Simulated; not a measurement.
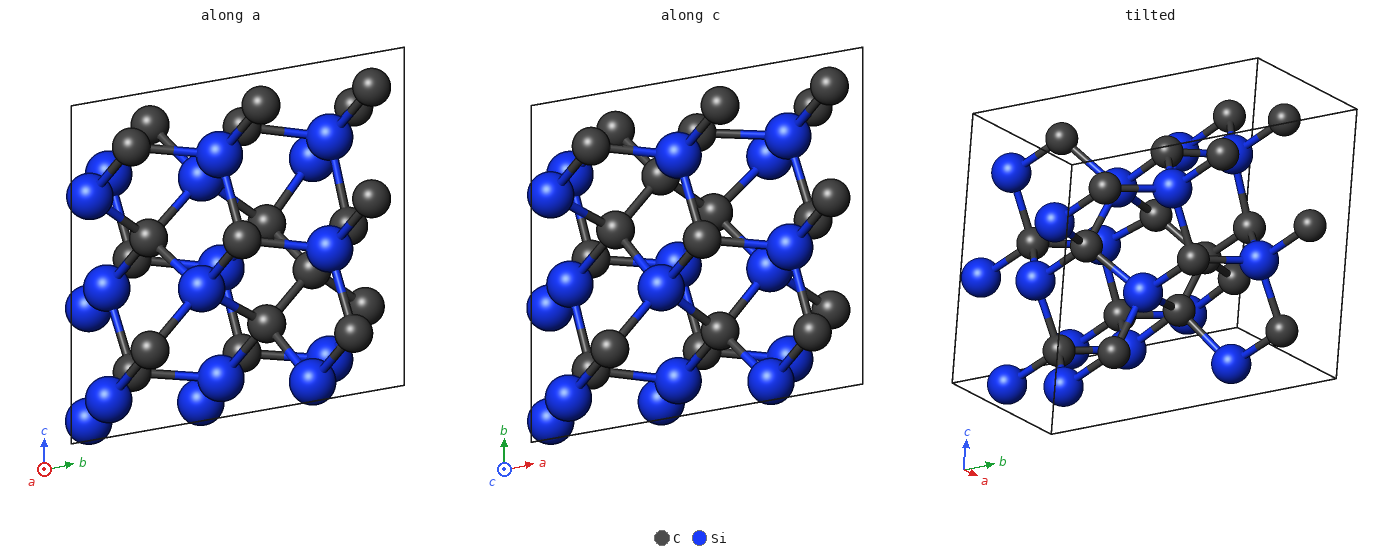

A ball-and-stick rendering, viewed along the a axis, along the c axis and slightly off an axis. The simulation cell is outlined; an atom on or near a face, edge or corner is repeated at each equivalent position.

The bonds drawn are C–C up to 1.76 Å, C–Si up to 2.17 Å (cut-off distances).

The composition is Si17C19.

To which atoms is each Si bonded?

Answer. Each Si has four C in a tetrahedral arrangement.

Describe the bonded network.

Answer. The bonds build a three-dimensional framework.

Provenance: a structure listed in the Materials Project, repeated into a supercell with a point defect put in. The atoms were relaxed in a fixed cell with DFT PBE, scalar-relativistic, plane waves, PAW.

The PBE relaxation behind this (36 atoms in its input) took 70 s of wall time on 4 threads of Arm Neoverse V2, with a peak memory of 1.1 GiB. The host was shared with other jobs. The program was a development build.
